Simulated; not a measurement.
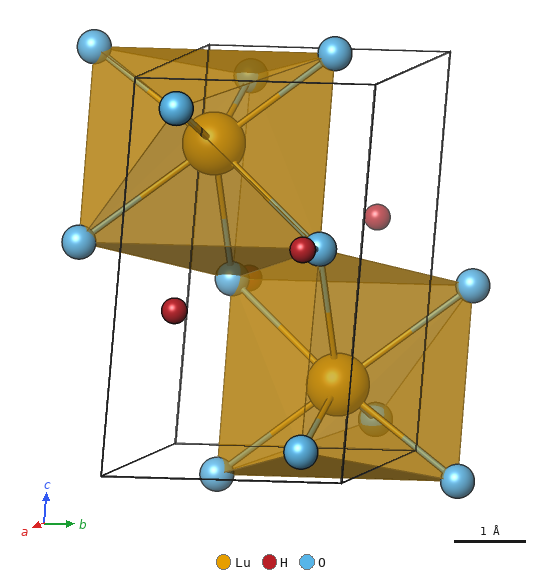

Polyhedral drawing of the structure, looking slightly off an axis. Lines trace the edges of the conventional unit cell. Some neighbours outside the box are added.

LuHO2, space group P2_1/m (No. 11), a = 4.247 Å, b = 3.540 Å, c = 5.830 Å, α = 90.00°, β = 109.42°, γ = 90.00°. The model was built from a structure listed in the Materials Project. Earlier steps of the study, as a rule a relaxation of our own, may have changed the cell and positions, so they can lie some per cent off the listed ones. It was run through an electronic-structure code as a DFT input.

This one geometry was computed with an electronic-structure code (DFT, plane waves, PAW) at five levels of theory: HSE06, PBE0, r2SCAN, PBE and PBE with spin-orbit coupling. It was relaxed beforehand with r2SCAN.

Q: Which level gives the highest pressure at this volume, and what does that say about its equilibrium volume?

A: Highest: PBE (4.5 GPa) and PBE with spin-orbit coupling (4.3 GPa), which points to the largest equilibrium volume. Lowest, with the smallest volume: r2SCAN (0.0 GPa). Levels within 0.5 GPa of each other can't be told apart.

Q: How does the band gap change with the level of theory?

A: PBE with spin-orbit coupling: a gap of 3.83 eV, indirect, though the smallest direct gap is only 1 meV larger; PBE: a gap of 3.89 eV, indirect, though the smallest direct gap is only 7 meV larger; r2SCAN: a gap of 4.43 eV, indirect, though the smallest direct gap is only 4 meV larger; HSE06: a gap of 5.59 eV, indirect; PBE0: a gap of 6.31 eV, indirect.

Q: Collect the results in a table.

A:
| level | cutoff (eV) | k-mesh of the run's cell | gap (eV) | pressure (GPa) |
| --- | --- | --- | --- | --- |
| HSE06 | 420 | 4×4×4 | 5.59 | 1.3 |
| PBE0 | 420 | 4×4×4 | 6.31 | 1.3 |
| r2SCAN | 500 | 6×8×6 | 4.43 | 0.0 |
| PBE | 420 | 6×8×6 | 3.89 | 4.5 |
| PBE with spin-orbit coupling | 420 | 6×8×6 | 3.83 | 4.3 |

Gaps are taken on the k-mesh, the band path or extra points of each run.

Run times: 5 timed runs behind this (inputs of 8 atoms) took 18 s to 2.2 min of wall time each (median 95 s), on 4 threads of Arm Neoverse V2. Among them: PBE band structure, 18 s; r2SCAN single point, 30 s; PBE0 single point, 95 s; HSE06 single point, 1.7 min. Launch command: `dft run input.yaml --threads 4 --pin off --max-ram 5529MiB --backend cpu --events-out ev --progress --plain --runs-dir out`. The times give a sense of scale, and aren't a controlled comparison. The hosts were shared, so the times are rough. The program was a development build.
